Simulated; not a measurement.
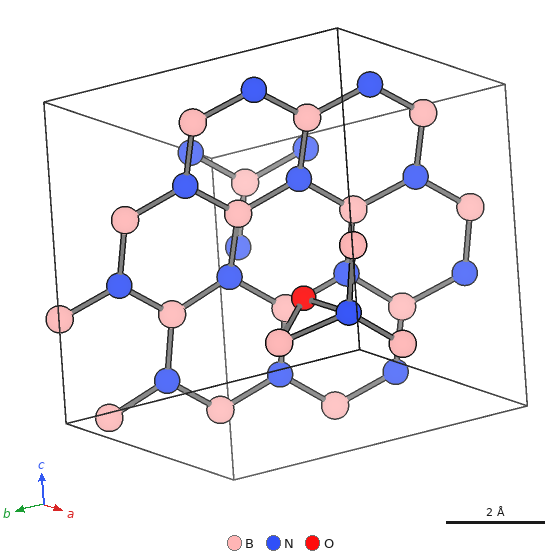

The figure gives a ball-and-stick picture of the atoms, viewed from a general direction. The parallelepiped is the supercell. The host is BN, in a cell of 32 sites, and the cell is neutral.

### Describe the defect.

An interstitial oxygen atom. It is bonded to one B and one N in a bent arrangement (about 1.5 Å to B, 1.5 Å to N).

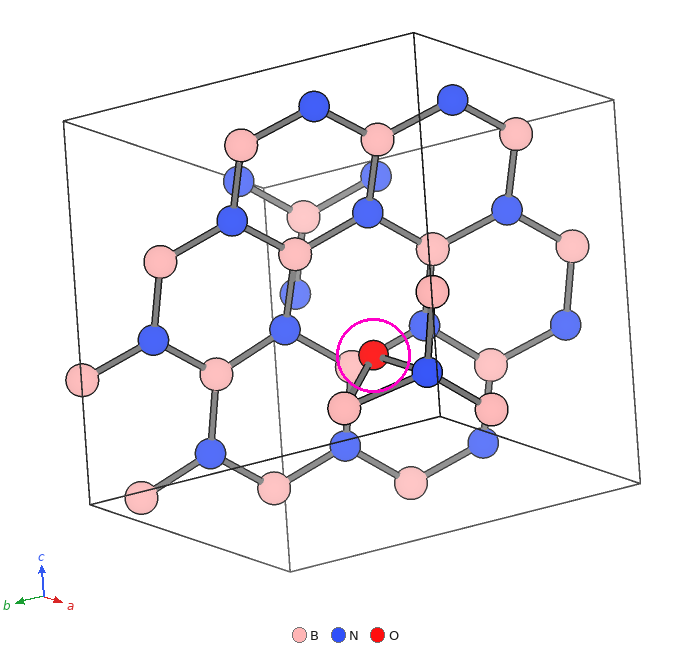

The same cell with a ring at the defect's site.

The atoms were relaxed in the host's cell with the program, DFT PBE+D3(BJ), scalar-relativistic, plane waves, PAW.

The PBE+D3(BJ) relaxation behind this (33 atoms in its input) took 60 s of wall time on 4 threads of Intel Xeon Platinum 8488C (Sapphire Rapids), with a peak memory of 0.85 GiB. The machine was shared, and the program was a development build.
